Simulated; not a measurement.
System: CSO, space group R3m (No. 160), 3 atoms in the primitive cell.

```xyz
3
Lattice="3.2940 1.9018 2.0235 -3.2940 1.9018 2.0235 0.0000 -3.8036 2.0235" Properties=species:S:1:pos:R:3 pbc="T T T"
S     0.0000    0.0000    3.2842
O     0.0000    0.0000    6.0189
C     0.0000    0.0000    4.8425
```

r2SCAN, all-electron LAPW, no spin polarisation, no spin-orbit coupling, 7×7×7 k mesh, Fermi-Dirac smearing of 0.05 eV.

Predict the main features of the density of states.

There is a gap; over the k points computed it is 5.36 eV (indirect; the smallest direct gap on the k mesh is 5.50 eV). Within the window shown, the tallest peak of the filled states lies 4.4 eV under the valence-band top, at about 8.1 states per eV and cell.

LDA, GGA and most meta-GGA functionals understate gaps. The cell comes from a database of computed structures, and whether it is the stable form of this composition wasn't checked.

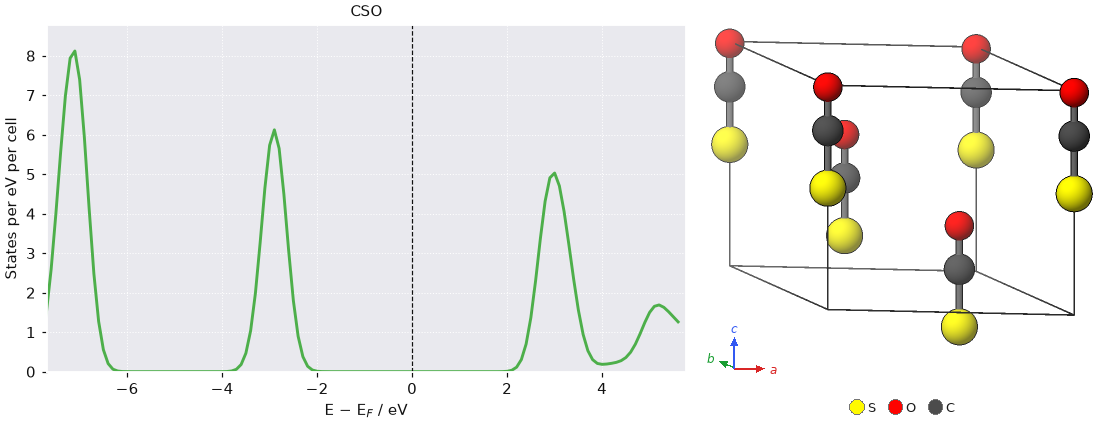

Density of states, beside the structure. Energies are counted from the Fermi level. The DOS curve is built from the levels of the k mesh with Gaussians 0.55 eV wide, which also blur the band edges; ripples of that width can come from the mesh.

Run time: a run of the r2SCAN band structure behind this (3 atoms in its input) took 2 min on 2 threads of Intel Xeon Platinum 8375C (Ice Lake). Command: `dft run input.yaml --threads 2 --pin off --max-ram 6144MiB --backend cpu --events-out ev --progress --plain --runs-dir out`. The host was shared, so the time is rough. The program was a development build.
